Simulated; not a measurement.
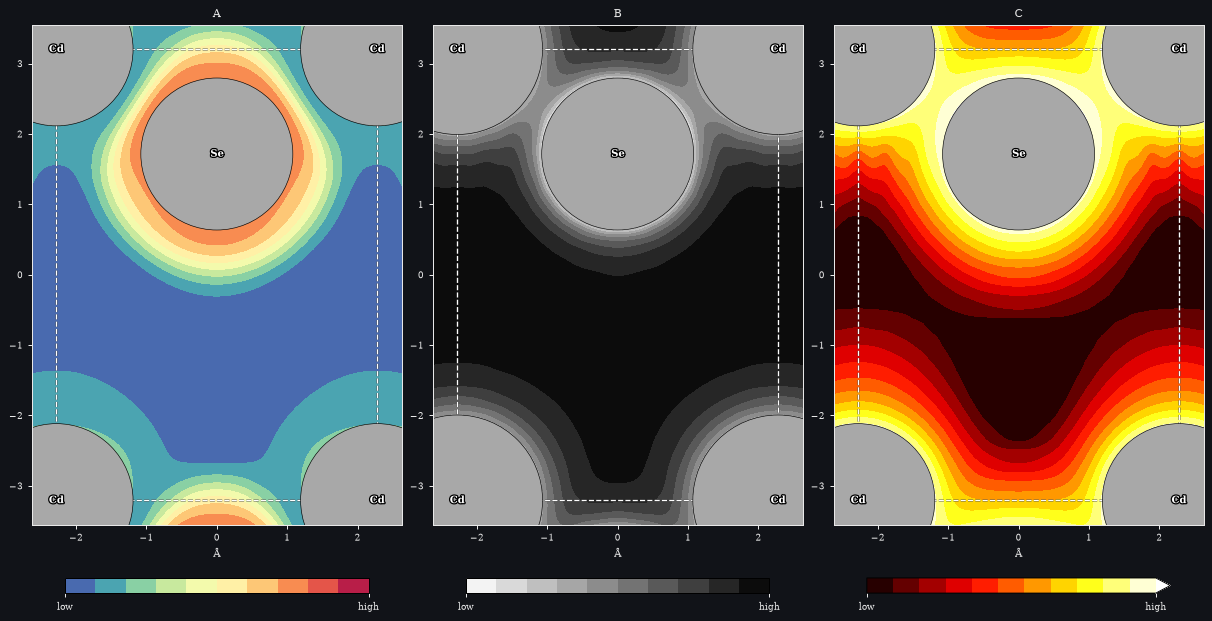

Cd2TeSe: 3 fields on the (010) plane of the conventional cell, with unlabelled colour scales. Grey discs cover the atomic cores.

Space group P-4m2; a cell that goes back to a database of computed crystals (as listed there, or changed since), not necessarily the ambient phase; computed pressure about −3 GPa in this cell.

Theory: Kohn-Sham DFT of a periodic cell, PBEsol, built-in PAW.

Which field does each panel show? The fields are: electron localisation function, electrostatic potential energy of an electron and valence pseudo-density.

Answer. Panel A: electron localisation function. Panel B: electrostatic potential energy of an electron (low next to the atoms, rising into the space between them). Panel C: valence pseudo-density. From the grid: Cd–Se (2.72 Å): ρ at the midpoint is about 0.33 e/Å³; the ELF is about 0.40 at the midpoint and 0.15 at its lowest between the atoms.

Time and hardware: a run of the PBEsol single point behind this (4 atoms in its input) took 11 s of wall time on one thread of Intel Xeon at 2.3 GHz, with a peak memory of 0.47 GiB. The host was shared, so the time is rough. The program was a development build.
